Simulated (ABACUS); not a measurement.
**BeS: 7 runs along one coordinate**

System: BeS (2 atoms in the cell).
Method: Kohn-Sham DFT of a periodic cell, PBEsol, PseudoDojo NC SR 0.4.1 PBEsol standard, no spin polarisation (ABACUS 3.10.1).

The 7 runs differ only in the geometry, by an even scaling of the cell at fixed fractional positions. The structure derives from an entry of the Crystallography Open Database.

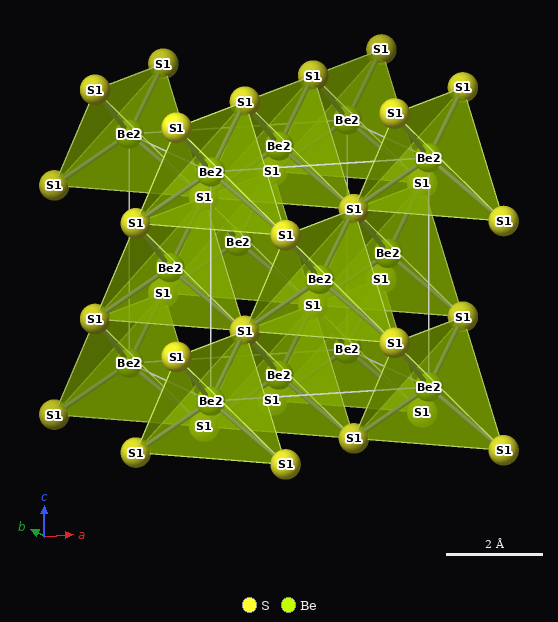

Figure 1. The structure of run 4 (polyhedral view of the cell 4 times as large as that of the calculation, set on its symmetry axes, seen slightly off an axis; polyhedra are completed across the faces of the cell; atoms are numbered from 1 in the order of the input). An atom can appear more than once, as a periodic image.

**Input file of run 4**
```
INPUT_PARAMETERS
suffix              BeS
calculation         scf
basis_type          pw
pseudo_dir          ./
symmetry            1
dft_functional      pbesol
ecutwfc             89
pseudo_rcut         7
nspin               1
nbands              9
ks_solver           dav
smearing_method     fd
smearing_sigma      0.00367493
scf_thr             1e-08
scf_nmax            100
mixing_type         broyden
mixing_beta         0.7
cal_force           1
cal_stress          1
kpar                4
```

**File STRU of run 4**
```
ATOMIC_SPECIES
S 32.0600 S.upf
Be 9.0122 Be.upf

LATTICE_CONSTANT
1.8897261246

LATTICE_VECTORS
0.0000000000 2.4250000000 2.4250000000
2.4250000000 0.0000000000 2.4250000000
2.4250000000 2.4250000000 0.0000000000

ATOMIC_POSITIONS
Direct

S
0.0
1
0.7500000000 0.7500000000 0.7500000000 1 1 1

Be
0.0
1
0.0000000000 0.0000000000 0.0000000000 1 1 1
```

**File KPT of run 4**
```
K_POINTS
0
Gamma
9 9 9 0 0 0
```

Command:
```bash
OMP_NUM_THREADS=1 mpirun -np 4 abacus > log
```

Run 5 differs from it as follows:
```diff
-0.0000000000 2.4250000000 2.4250000000
-2.4250000000 0.0000000000 2.4250000000
-2.4250000000 2.4250000000 0.0000000000
+0.0000000000 2.4410600707 2.4410600707
+2.4410600707 0.0000000000 2.4410600707
+2.4410600707 2.4410600707 0.0000000000
```

**Results, with one run withheld**

| run | volume per atom (Å³) | free energy per atom, from the lowest run given (meV) | pressure (GPa) | gap on the mesh (eV) |
| --- | --- | --- | --- | --- |
| 1 | 13.405 | 13.56 | 5.99 | 2.89 |
| 2 | 13.690 | 5.06 | 3.57 | 2.94 |
| 3 | 13.975 | 0.67 | 1.38 | 2.98 |
| 4 | 14.261 | 0.00 | −0.61 | 3.03 |
| 5 | 14.546 | ? | ? | ? |
| 6 | 14.831 | 8.50 | −4.07 | 3.11 |
| 7 | 15.116 | 17.07 | −5.56 | 3.14 |

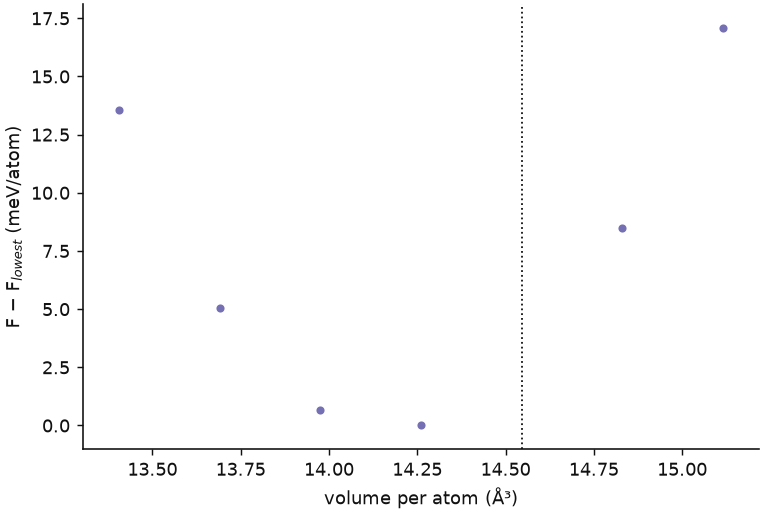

Figure 2. Free energy per atom of the runs given; the dotted line marks run 5.

What should run 5 give?

A cubic polynomial in V^(−2/3) (the Birch–Murnaghan form), fitted to the 6 runs given, misses them by under 0.01 meV per atom. With x = V^(−2/3) − 0.17060 Å⁻², it reads F = −0.16307 − 110.31 x + 3.3192e+05 x² − 1.795e+05 x³ (meV per atom). At run 5 it gives 2.72 meV per atom, and the run itself gives 2.71. The slope of the fit gives a pressure −dF/dV of −2.42 GPa there, and the run prints −2.43 GPa. The fit has its minimum at 14.171 Å³ per atom, where V d²F/dV² gives 97.2 GPa: the bulk modulus at this level, since symmetry fixes the shape and the positions. The gap on the mesh goes, without turning, from 2.89 eV in run 1 to 3.14 eV in run 7; run 5 has 3.07 eV. These are gaps of this functional on this mesh, which can miss the band edges; they aren't the measured gap.

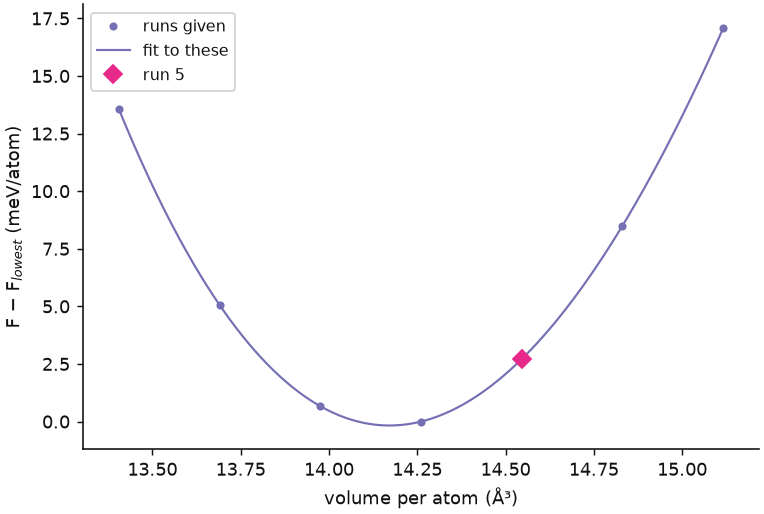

Figure 3. The fit and the withheld run.

**Some lines of the output (run 5)**
```
[...]
                          Volume (Bohr^3) = 196.319
                             Volume (A^3) = 29.0914
 E_Fermi        0.4909418988         6.6796072107
 E_Fermi        0.5172082526         7.0369792882
 E_Fermi        0.5247709365         7.1398748806
 E_Fermi        0.5261503862         7.1586432569
 E_Fermi        0.5263147740         7.1608798676
 E_KS(sigma->0) -49.9610803494       -679.7553709881
 E_Fermi        0.5263944401         7.1619637802
 final etot is -679.75537099 eV
 EFERMI = 7.1619637802 eV
 TOTAL-PRESSURE: -24.253754 KBAR
 !FINAL_ETOT_IS -679.7553709880711494 eV
```

Time and hardware: 7 timed runs behind this (PBEsol equation of state; inputs of 2 atoms) needed 2.7 to 3.1 s of wall time each (median 2.8 s), on 4 MPI ranks of Intel Xeon 6975P-C (Granite Rapids). The hosts were shared with other jobs, which can slow a run.
